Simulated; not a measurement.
System: AlGaN₂, space group P-4m2 (No. 115).

Input of the run:
```
crystal:
  lattice:
    - [3.063334103, 0.0, 0.0]
    - [0.0, 3.063334103, 0.0]
    - [0.0, 0.0, 4.302632571]
  atoms:
    - { symbol: Al, position: [0.5, 0.5, 0.5] }
    - { symbol: Ga, position: [0.0, 0.0, 0.0] }
    - { symbol: "N", position: [0.5, 0.0, 0.7393833762] }
    - { symbol: "N", position: [0.0, 0.5, 0.2606166238] }
basis:
  ecutwfc: 420
kpoints:
  mp_grid: { grid: [8, 8, 6] }
hamiltonian:
  xc: pbesol
scf:
  occupations: { method: fixed }
output:
  eigenvalues: true
phonons:
  method: dfpt
  dielectric: true
  rigid_motions: translations
  eigenvectors: true
```

Run as:
```bash
dft run input.yaml --threads 1 --pin off --max-ram 3072MiB --backend cpu --events-out ev --progress --plain --runs-dir out
```

How it was computed, with an electronic-structure code: optical phonons of an insulator on the approach to the zone centre along x, y and z with the field of polar modes, imaginary frequencies are negative; plane waves with PAW datasets. Level: PBEsol, no spin polarisation.

- wave cutoff: 420 eV
- k mesh: 8×8×6
- occupations: fixed
- pressure: 18 GPa

What does the calculation give for the polar optical modes, transverse and longitudinal, for each direction of approach to the zone centre?

Along x the polar lines lie at 471.2, 635.3, 682.2, 695.8, 750.1, 887.6 cm⁻¹; along y the polar lines lie at 471.2, 635.3, 682.2, 695.8, 750.1, 887.6 cm⁻¹; along z the polar lines lie at 635.3, 750.1, 880.0 cm⁻¹ (lines above 2 % of the strongest).

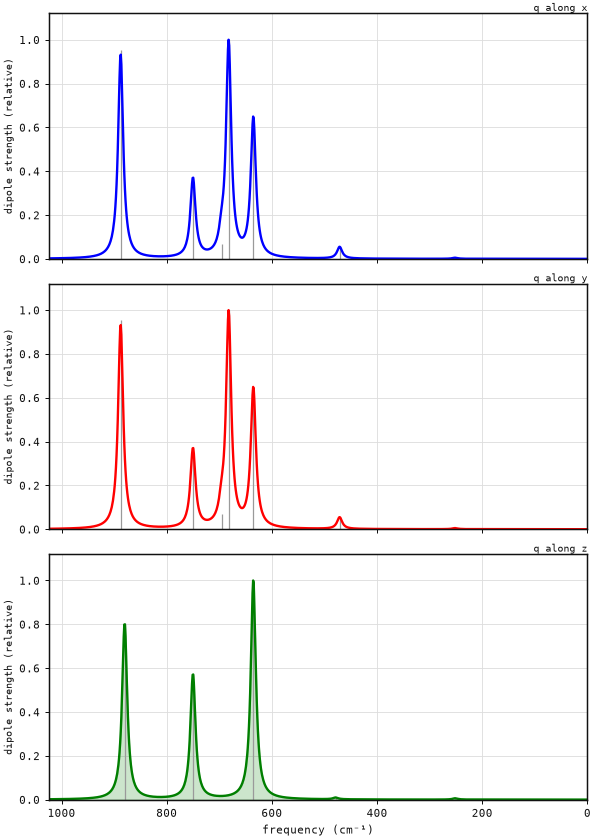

Lines are broadened by Lorentzians of 12 cm⁻¹ full width; each panel is scaled to its strongest line.

Note: response not fully shown to be converged on the k mesh.

The PBEsol phonon run behind this took 80 s of wall time on one thread of Intel Xeon Platinum 8488C (Sapphire Rapids), with a peak memory of 0.9 GiB. The host was shared, and the program was a development build.
